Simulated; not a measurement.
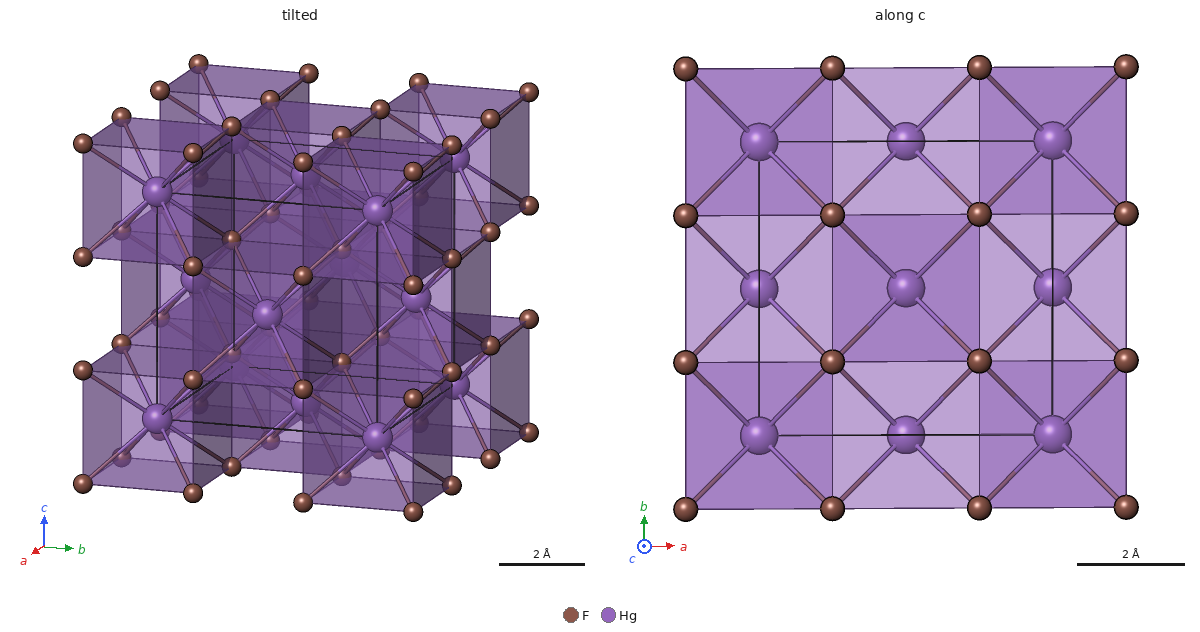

Shown here is a polyhedral view of the crystal, taken slightly off an axis and along the c axis. The frame is the drawn cell (a repeat of the simulation cell); atoms at its boundary are shown with their periodic copies. Some neighbours outside the box are added.

The structure is one of HgF₂. Strictly the space group is Immm (No. 71, within 0.01 Å). It is a distorted form of a face-centred cubic structure, space group Fm-3m (No. 225) within 0.25 Å: fluorite (CaF₂ type). One cell contains 4 Hg, 8 F, 12 atoms in all.

The model was built from a structure as deposited in the Crystallography Open Database. The cell was then strained or its atoms displaced on purpose. A calculation with the program used it as input.

The r2SCAN single point behind this (3 atoms in its input) took 14 s (wall time) on one thread of Arm Neoverse V1, with a peak memory of 0.47 GiB. The host was shared, and the program was a development build.
